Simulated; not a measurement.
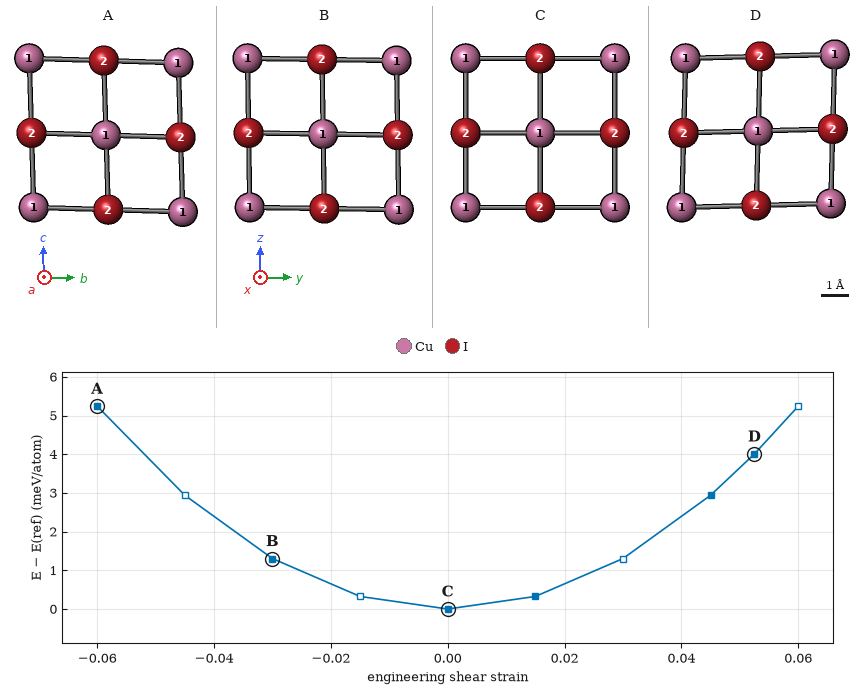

A crystal of CuI (Fm-3m): the cell is strained in shear in the yz plane, with the atoms kept at their fractional coordinates. x, y and z are the Cartesian axes of the input. The lettered frames are marked on the plot. Hollow markers are points alike by symmetry, not computed again. A ball-and-stick model of the conventional cell (4 times the calculation's cell), seen along the a axis. Lengths and directions refer to the drawn axes.

Method: DFT PBE, scalar-relativistic, plane waves, PAW. Settings: plane-wave cutoff 420 eV; k-point mesh 14 × 14 × 14; occupations gaussian; smearing width 0.15 eV; no spin polarisation. Energies (free energies at the smearing named) are counted from the cell as listed in its source, which wasn't relaxed.

**Read off the main features of the energy profile.**

Of the computed points the lowest is at the strain 0.00, 0.00 meV/atom. The curvature at zero strain, (1/V) d²E/dε², is about 20 GPa; it is C₄₄ with clamped ions. The distortion takes the space group from Fm-3m to Immm. At the strain −0.06 the cell of the drawing goes b 5.724 → 5.727 Å, c 5.724 → 5.727 Å, α 90.0° → 93.4°.

Run times: 6 of the runs behind this (PBE single point; inputs of 2 atoms) needed 3.9 to 16 s of wall time each (median 14 s), on one thread (processor not recorded). The program was a development build.
